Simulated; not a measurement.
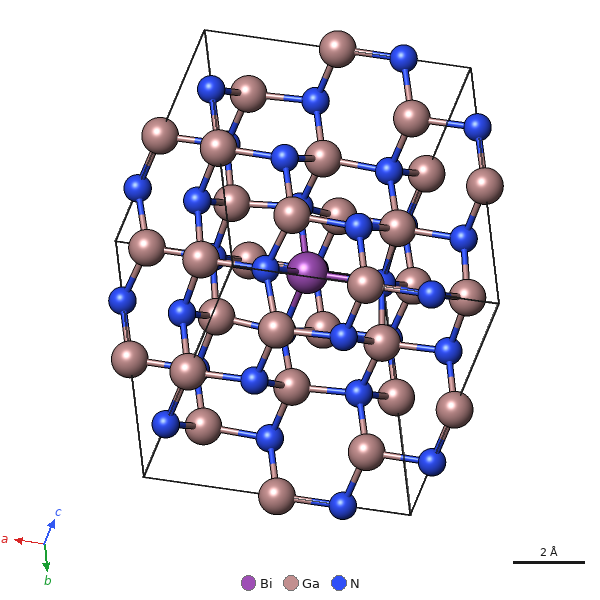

Drawn in the ball-and-stick manner and seen from a general direction. The frame is the supercell; atoms at its boundary are shown with their periodic copies. The host is GaN, in a cell of 32 sites, and the cell carries a charge of +1.

Question: Where does the cell differ from the host, and how?

Answer: Bismuth on a gallium site (a substitutional impurity). It is bonded to four N in a tetrahedral arrangement at about 2.2 Å.

Setup: DFT PBE, scalar-relativistic, plane waves, PAW; an energy cutoff of 420 eV, Brillouin-zone sampling on a 2×2×2 mesh, Gaussian smearing of 0.01 eV, collinear spins.

Question: Does the defect carry a magnetic moment?

Answer: Yes, a net moment of 1.0 μB per cell in this solution.

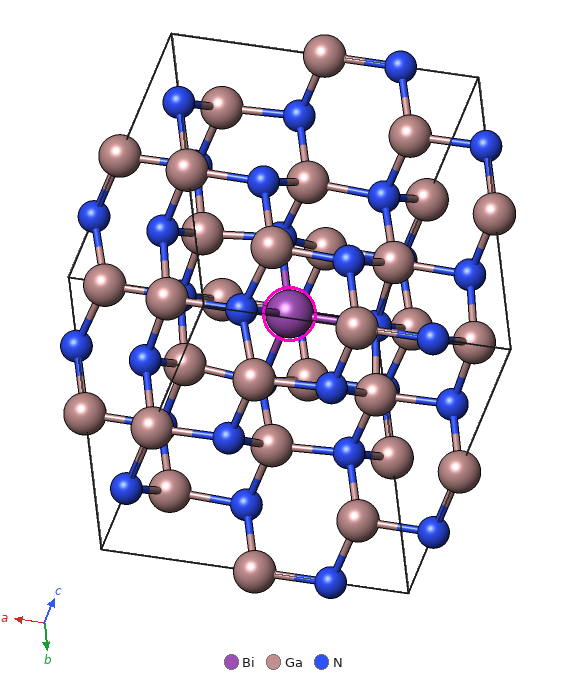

The same cell with a ring at the defect's site.

The atoms were relaxed in the host's cell with DFT PBE, scalar-relativistic, plane waves, PAW.

The PBE relaxation behind this (32 atoms in its input) took 2.3 min (wall time) on 4 threads of Arm Neoverse V2, with a peak memory of 1.7 GiB. The machine was shared, so the time is rough. The program was a development build.
